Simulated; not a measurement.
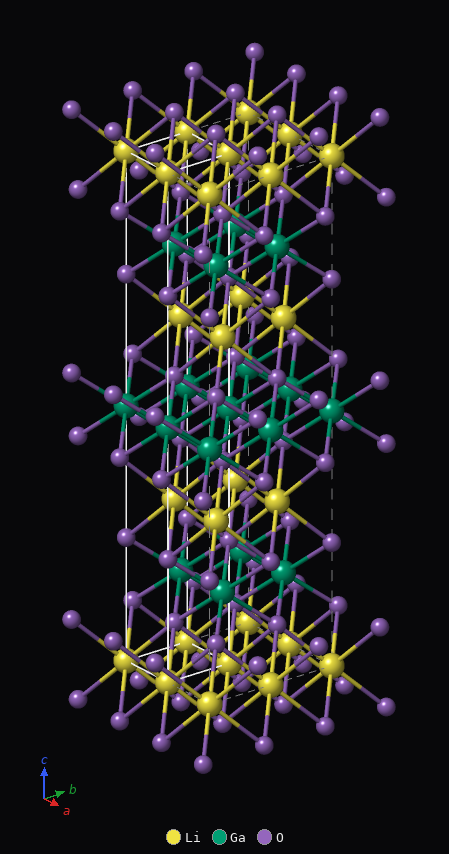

Drawn in the ball-and-stick manner and seen slightly off an axis. The solid frame is a single conventional unit cell within a 2×2×1 block. Some atoms of the next cells are drawn as well.

Lattice: a = 2.91 Å, b = 2.91 Å, c = 14.76 Å, α = 90.00°, β = 90.00°, γ = 120.00°.

The composition is LiGaO2.

**Identify the Bravais lattice.**

Rhombohedral (trigonal R) lattice; the crystal system is trigonal.

**Which space group does it belong to?**

R-3m (No. 166), with Li on 3a, Ga on 3b and O on 6c.

**Give the prototype.**

Α-NaFeO₂ type.

**What is Li bonded to?**

Six O in a distorted octahedral arrangement at about 2.2 Å.

**What are the neighbours of O?**

Each O has three Li and three Ga in a distorted octahedral arrangement (about 2.2 Å to Li, 2.0 Å to Ga).

**Does the bonding give isolated units, chains, sheets or a framework?**

With all bonds counted the structure is a three-dimensional framework. Leaving out the bonds to Li, what remains is GaO2 layers parallel to (001).

It derives from a structure as deposited in the Crystallography Open Database. The cell was then strained or its atoms displaced on purpose. It was run through an electronic-structure code as a DFT input.

At this level of theory the cell isn't at rest (stretched, at -9 GPa), so its distances can differ from those at equilibrium, the more so the softer the solid.

Time and hardware: the LDA single point behind this (4 atoms in its input) took 3.1 s (wall time) on one thread (processor not recorded). The program was a development build.
